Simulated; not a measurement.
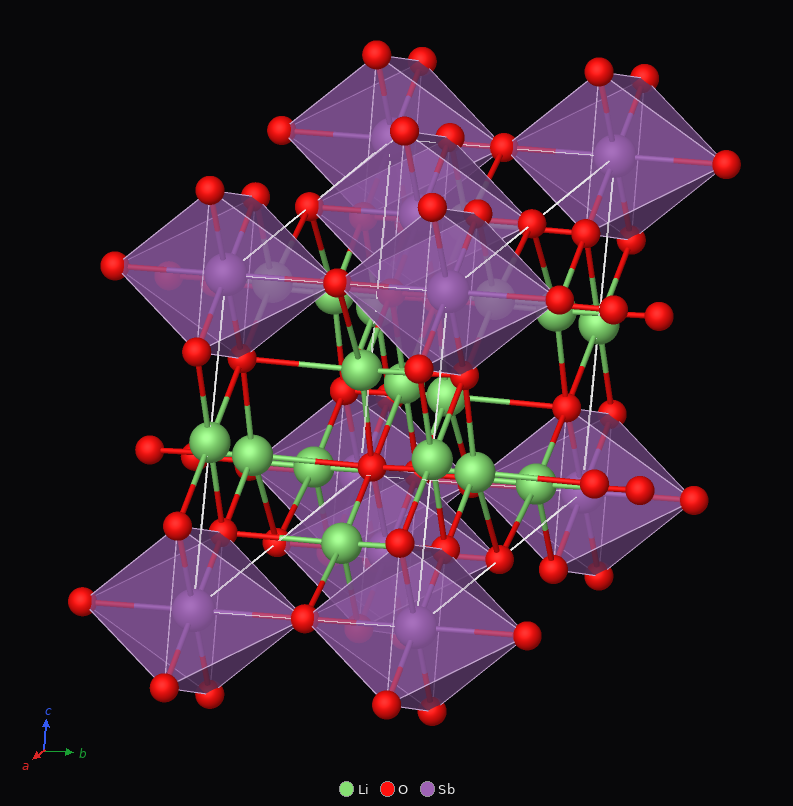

Drawn in the polyhedral manner and seen slightly off an axis. The lines enclose the conventional unit cell; boundary atoms appear with their images. A few atoms beyond the faces are included. Cell: a = 9.83 Å, b = 4.03 Å, c = 5.85 Å, α = 90.00°, β = 109.04°, γ = 90.00°.

What is drawn is a structure as deposited in the Crystallography Open Database, scaled to 103.2 % of the listed volume; it hasn't been relaxed. It was run through an electronic-structure code as a DFT input.

Summary of the structure:

The solid is Li5SbO5. Space group C2/m (No. 12), lattice base-centred monoclinic. There are 22 atoms in the cell: 10 Li, 2 Sb, 10 O. The polyhedra are SbO6 octahedra; they share corners. The coordination shell of Sb holds six O in an octahedral arrangement at about 2.0 Å. Li takes three kinds of site: 4i with five O at about 2.0 to 2.3 Å; 2c with four O in a distorted square planar arrangement at about 2.0 to 2.2 Å; 4i with five O at about 2.0 to 2.4 Å. O takes three kinds of site: 4i with five Li and one Sb (about 2.0 to 2.1 Å to Li, 2.0 Å to Sb); 4i with five Li and one Sb (about 2.0 to 2.2 Å to Li, 2.0 Å to Sb); 2b with four Li and two Sb in a distorted octahedral arrangement (about 2.3 to 2.4 Å to Li, 2.0 Å to Sb). With all bonds counted the structure is a three-dimensional framework. Leaving out the bonds to Li, what remains is SbO5 chains along [010].

Theory: DFT, PAW plane waves, PBE, spin-orbit. Numerical settings: a kinetic-energy cutoff of 420 eV, k-points about 0.38 Å⁻¹ apart, Methfessel-Paxton smearing of 0.043 eV, no moments seeded, so the run stays non-magnetic, spinor wavefunctions.

Is it conducting or gapped at this level?

An insulator at this level, with a gap of 3.20 eV on the k-mesh.

What are the atomic charges by Bader's partition?

Li +0.88 e; Sb +2.90 e; O -1.48 to -1.41 e.

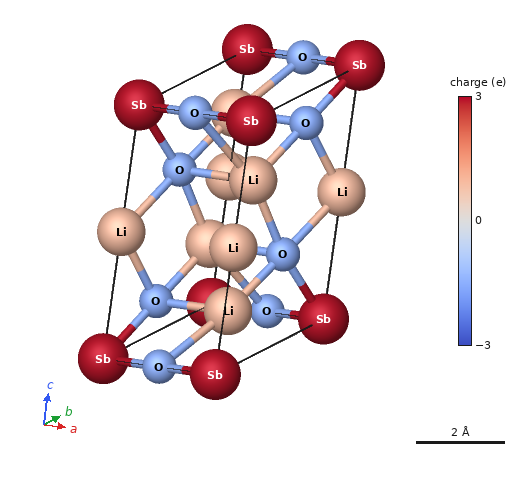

The atoms coloured by those charges. The run's cell of 11 atoms is drawn, so axes and origin can differ from the first picture.

Are forces and stress small enough to call this relaxed?

No. The largest force is 0.52 eV/Å, on O. The pressure is 1.8 GPa, so the cell would expand.

Run time: the run behind this (11 atoms in its input) took 36 s on 4 threads (processor not recorded). The program was a development build.
